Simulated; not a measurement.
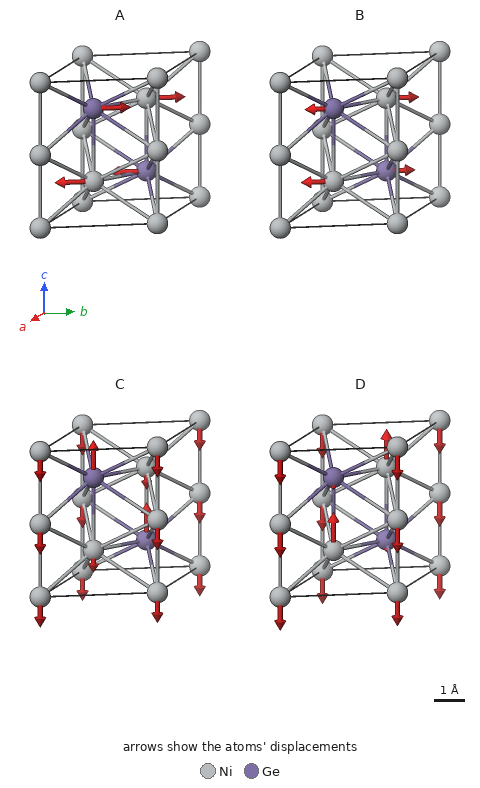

Four optical modes of a crystal of Ni₂Ge at the zone centre, in no order (one member of each degenerate set). The red arrows give the relative displacements of the atoms. Style: ball-and-stick. Shown: the cell of the calculation, slightly off an axis.

Computed with DFT PBEsol, scalar-relativistic, plane waves, PAW. Settings: plane-wave cutoff 420 eV; k-point mesh 12 × 12 × 10; occupations gaussian; smearing width 0.15 eV; no spin polarisation.

Order them from the lowest to the highest frequency (imaginary ones first).

A (96 cm⁻¹), C (128 cm⁻¹), D (174 cm⁻¹), B (299 cm⁻¹). A, E₂g: The Ni (2a) atoms stay at rest; all motion is along b; atoms of one kind move against one another, with no net shift of any sublattice; the kinetic energy is shared as Ge 53 %, Ni 47 %. C, A₂u: The Ge sublattice moves against the Ni (2a) and Ni (2d) sublattices, along c; the kinetic energy is shared as Ge 61 %, Ni 39 %. D, A₂u: The Ni (2d) sublattice moves against the Ni (2a) and Ge sublattices, along c; the kinetic energy is shared as Ni 99 %, Ge 1 %. B, E₂g: The Ni (2a) atoms stay at rest; all motion is along b; atoms of one kind move against one another, with no net shift of any sublattice; the kinetic energy is shared as Ni 53 %, Ge 47 %. The crystal is metallic in this run.

Limits of the set-up: an element that often carries a moment was run without spin polarisation.

The PBEsol phonon run behind this needed 7.4 min of wall time on 2 threads of Arm Neoverse V1, with a peak memory of 1.5 GiB. Launch command: `dft run input.yaml --threads 2 --pin off --max-ram 5120MiB --backend cpu --events-out ev --progress --plain --runs-dir out`. The host was shared with other jobs. The program was a development build.
